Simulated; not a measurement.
Start from this file.

```
In Se
1.0
     4.04847    0.00000    0.00000
    -2.02423    3.50608    0.00000
     0.00000    0.00000   25.53797
In Se
6 6
Direct
  0.66667 0.33333 0.33214
  0.66667 0.33333 0.22234
  0.33333 0.66667 0.66547
  0.33333 0.66667 0.55567
  0.00000 0.00000 0.99881
  0.00000 0.00000 0.88900
  0.33333 0.66667 0.04932
  0.00000 0.00000 0.17184
  0.00000 0.00000 0.38265
  0.66667 0.33333 0.50517
  0.66667 0.33333 0.71598
  0.33333 0.66667 0.83851
```

Work out the structure from the coordinates.

Answer. The solid is InSe. The symmetry is that of R3m (No. 160), on a rhombohedral (trigonal R) lattice. Counting shared atoms by their share gives 6 In, 6 Se, or 12 atoms. Each In atom has three Se and one In in a distorted tetrahedral arrangement (2.67 Å to Se, 2.80 Å to In) around it. Each Se atom is coordinated by three In in a trigonal pyramidal arrangement at 2.67 Å. The contacts within bonding distance build InSe layers parallel to (001).

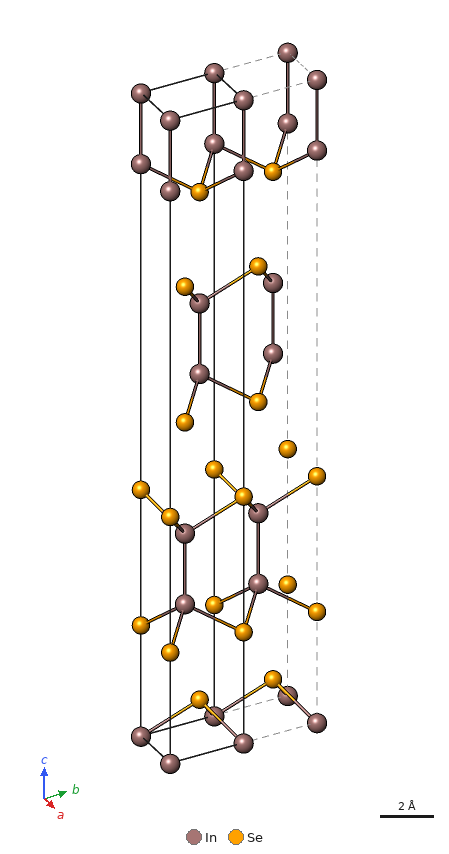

Figure: ball-and-stick view slightly off an axis. The picture spans 1×2×1 cells, one conventional unit cell being drawn with solid lines. Colours: indium brown, selenium orange.

Provenance: an entry, possibly a prediction, of the Crystallography Open Database. The cell was then strained or its atoms displaced on purpose. It was set up as input for a calculation with the program.

The PBEsol fixed-volume relaxation behind this (4 atoms in its input) was stopped at its time limit after 4.2 min of wall time on one thread of Intel Xeon Platinum 8259CL (Skylake/Cascade Lake), with a peak memory of 0.88 GiB. Command: `dft run input.yaml --threads 1 --pin off --max-ram 2560MiB --backend cpu --events-out ev --progress --plain --runs-dir out`. The host was shared, so the time is rough. The program was a development build.
